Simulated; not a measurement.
Input

```
crystal:
  lattice:
    - [-1.5809558382, 1.5809558382, 4.2773620346]
    - [1.5809558382, -1.5809558382, 4.2773620346]
    - [1.5809558382, 1.5809558382, -4.2773620346]
  atoms:
    - { symbol: Ru, position: [0.0, 0.0, 0.0] }
    - { symbol: Al, position: [0.34079781, 0.34079781, 0.0] }
    - { symbol: Al, position: [0.65920219, 0.65920219, 0.0] }
hamiltonian:
  xc: pbesol
  pseudopotentials: { kind: paw }
kpoints:
  mp_grid: { grid: [12, 12, 12] }
scf:
  occupations: { method: fermi_dirac, width: 0.05 }
output:
  forces: true
  stress: true
  eigenvalues: true
  write_density: true
  write_potential: true
  elf: true
  volumetric_format: npy
```

Command:

```sh
dft run input.yaml --threads 2 --pin off --max-ram 5632MiB --backend cpu --events-out ev --progress --plain --runs-dir out
```

Below, planes, directions and counts refer to the conventional cell (a = 3.16 Å, b = 3.16 Å, c = 8.55 Å, α = 90.00°, β = 90.00°, γ = 90.00°).

Space group I4/mmm; a cell that goes back to a database of computed crystals (as listed there, or changed since), not necessarily the ambient phase; computed pressure about −7 GPa in this cell.

Method: Kohn-Sham DFT of a periodic cell, PBEsol, built-in PAW.

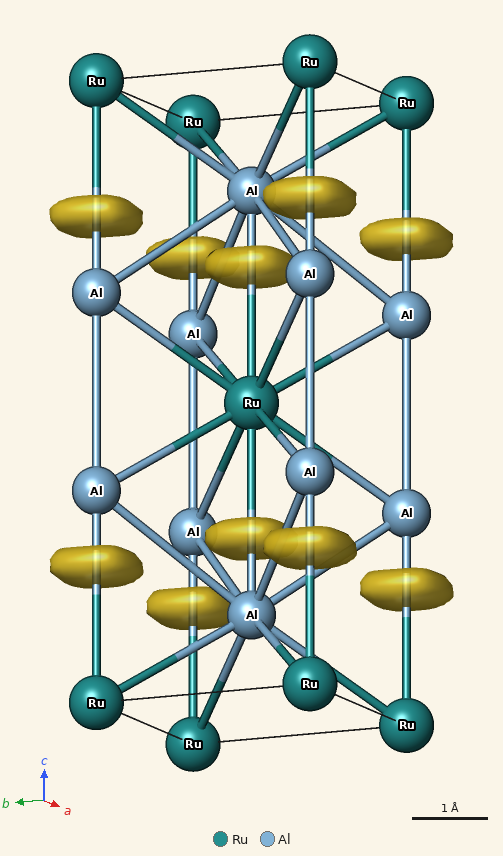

Al$_{2}$Ru. Isosurface of the electron localisation function at 0.65 (yellow), seen at an oblique angle. Core shells and regions of very low density are left out. Sticks mark near contacts.

Describe the localisation domains.

Answer. The surface consists of four lobes of the valence shell of Al pointing towards Ru (polar bonds), counted in one cell of 6 atoms. Regions shared between cells count once. Profiles from the grid: Al–Ru (2.62 Å): the ELF is about 0.40 at the midpoint. Al–Al (2.72 Å): the ELF reaches about 0.55 near the midpoint.

Metal or insulator at this level of theory?

Answer. It is gapless in this calculation (a metal or semimetal).
